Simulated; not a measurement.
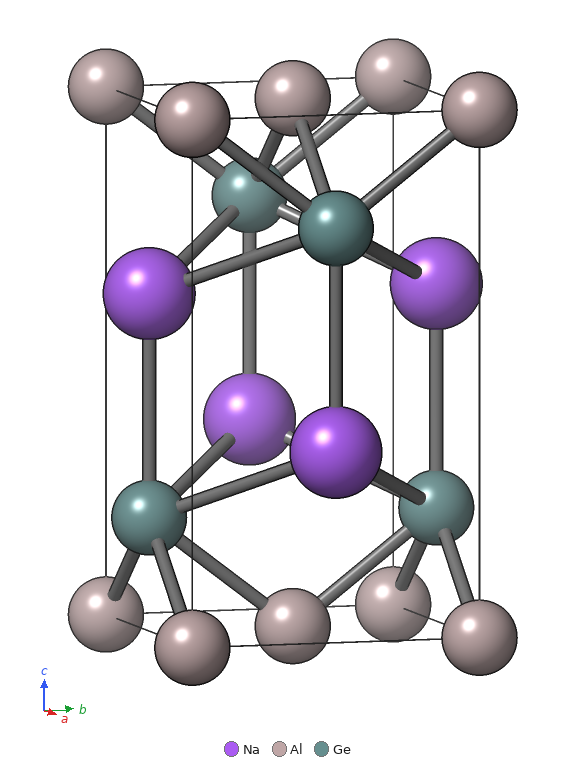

Shown here is a ball-and-stick view of the crystal, taken slightly off an axis. The wireframe shows the conventional unit cell. Cell: a = 4.19 Å, b = 4.19 Å, c = 7.43 Å, α = 90.00°, β = 90.00°, γ = 90.00°.

The structure was taken from a structure as deposited in the Crystallography Open Database. Earlier steps of the study may have refined or changed the cell and positions. A calculation with the program used it as input.

Describe the crystal.

The solid is NaAlGe. Space group P4/nmm (No. 129), lattice primitive tetragonal. In terms of structure types, this is PbFCl type. In the cell are 2 Na, 2 Al, 2 Ge, which makes 2 formula units. Around each Na lie five Ge at about 3.1 Å. Around each Al lie four Ge in a tetrahedral arrangement at about 2.6 Å. The coordination shell of Ge holds five Na and four Al (about 3.2 Å to Na, 2.6 Å to Al). With all bonds counted the structure is a three-dimensional framework. Leaving out the bonds to Na, what remains is AlGe layers parallel to (001).

Calculation details: DFT PBE, scalar-relativistic, plane waves, PAW; a basis cut at 420 eV, an 8×8×6 k-point grid, Gaussian smearing of 0.1 eV, no spin polarisation.

Does it come out as a metal, or with a gap?

A metal: bands cross the Fermi level.

State the Bader charges by element.

Na +0.79 e; Al +1.33 e; Ge -2.12 e.

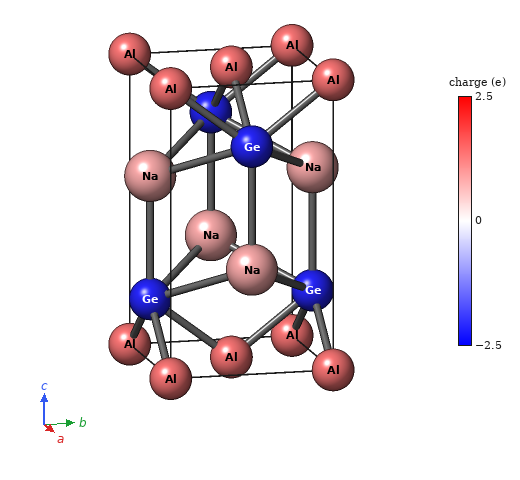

The atoms coloured by those charges. The run's cell of 6 atoms is drawn.

Are forces and stress small enough to call this relaxed?

Yes. All forces vanish to within 0.01 eV/Å. The pressure is 0.0 GPa, close to zero.

Run time: the PBE single point behind this (6 atoms in its input) took 1.7 min of wall time on one thread (processor not recorded). The program was a development build.
